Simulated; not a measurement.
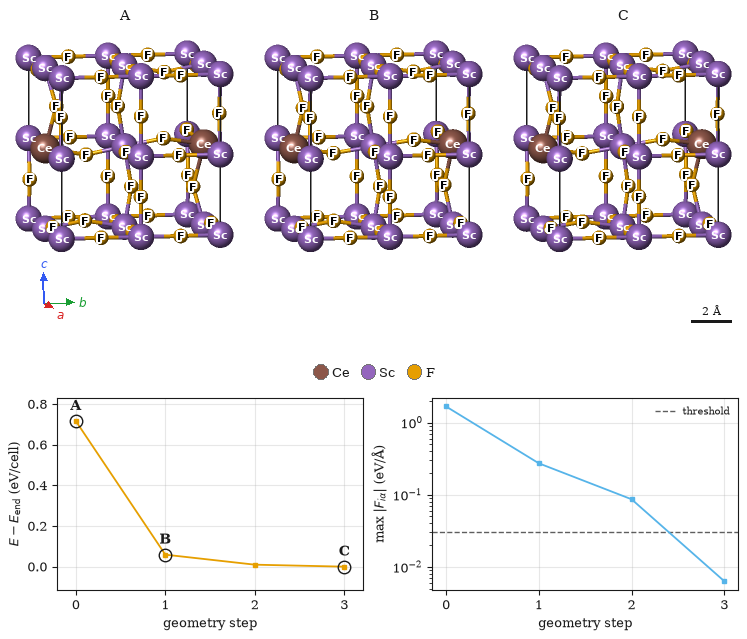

Frames of a relaxation of a defect cell of composition CeSc$_{7}$F$_{24}$ (cell charge +1), marked on the history of the run. Style: ball-and-stick. Shown: the cell of the calculation, slightly off an axis.

Atoms near the defect were shaken at random by about 0.03 Å in each direction, so part of the fall in energy undoes that.

The calculation used an electronic-structure code, DFT PBE, scalar-relativistic, plane waves, PAW. (plane-wave cutoff 420 eV; k-point mesh 2 × 2 × 2; occupations gaussian; smearing width 0.02 eV; mesh shifted by (0.5, 0.5, 0.5); no spin polarisation; atoms relaxed in a fixed cell; force threshold 0.03 eV/Å; at most 40 steps)

### Describe the path.

The energy falls by 0.716 eV per cell of the calculation in 3 geometry steps. Largest force component: 1.7 eV/Å at the start, 0.0063 eV/Å at the end. An F atom moves most: 0.13 Å along [1 −3 2]. Largest moves by element: F 0.13 Å, Ce 0.01 Å. Sc stays in place. The lattice vectors keep their values. Among the contacts that change: Ce–F 2.276 → 2.157 Å, F–Sc 1.978 → 2.053 Å, F–Sc 2.066 → 2.034 Å, F–Sc 2.057 → 2.071 Å. Among the angles between lasting bonds that change: Ce–F–Sc 145.1° → 149.6°, Ce–F–Sc 145.9° → 149.6°, Sc–F–Sc 159.8° → 162.8°. From step 0 to 1: F atoms move most (0.17 Å), energy −0.657 eV per cell of the calculation. From step 1 to 3: an F atom moves most (0.05 Å), energy −59.1 meV per cell of the calculation.

```
step  E − E(0), meV/atom  largest force component, eV/Å
   0                0.00                         1.6692
   1              -20.54                         0.2724
   2              -22.08                         0.0865
   3              -22.39                         0.0063
```

Limits of the set-up: the periodic images lie only 8.1 Å apart, so the values are limited by the cell's size; the cell is charged, on a uniform background, and energies carry no finite-size correction; 4f states are treated without a Hubbard U.

Run time: the PBE relaxation behind this (32 atoms in its input) needed 36 s of wall time on 8 threads of Arm Neoverse V2, with a peak memory of 1.9 GiB. The command was `dft run input.yaml --threads 8 --pin off --max-ram 14336MiB --backend cpu --events-out ev --progress --plain --runs-dir out`. The host was shared, so the time is rough. The program was a development build.
